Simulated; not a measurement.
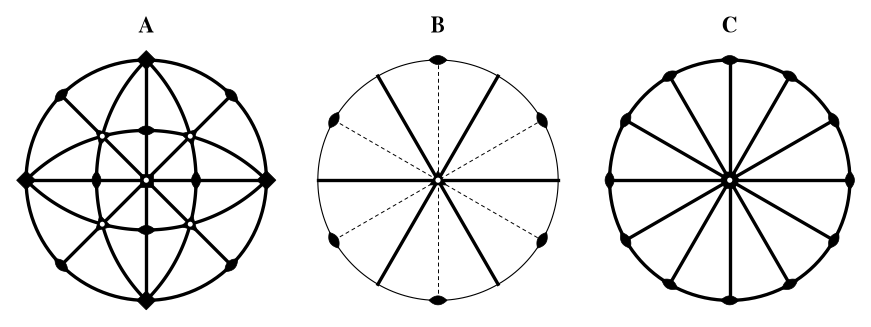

Stereographic projection: heavy lines are mirror planes (a heavy rim: a mirror in the plane of the page); lens, triangle, square and hexagon are 2-, 3-, 4- and 6-fold axes, a lens in an open square is −4, a triangle in an open hexagon −6; thin dashed diameters join the ends of axes that lie in the page; a small open circle marks inversion. Each shows the symmetry elements. The c axis points at the viewer. Computed from the symmetry of the structures below (computed or model cells, partly hypothetical).

> Match each stereogram to its crystal.
1. SrMg2Sb2, P-3m1 (No. 164)
2. SnGe2, No. 225, Fm-3m
3. Cu, P6_3/mmc, No. 194

A is 2 (point group m-3m); B is 1 (point group -3m); C is 3 (point group 6/mmm).

Cost: 3 timed runs behind this (inputs of 3 to 5 atoms) needed 28 s to 2 min of wall time each, on one thread of Arm Neoverse V1 (where recorded). Some hosts were shared with other jobs. The program was a development build.
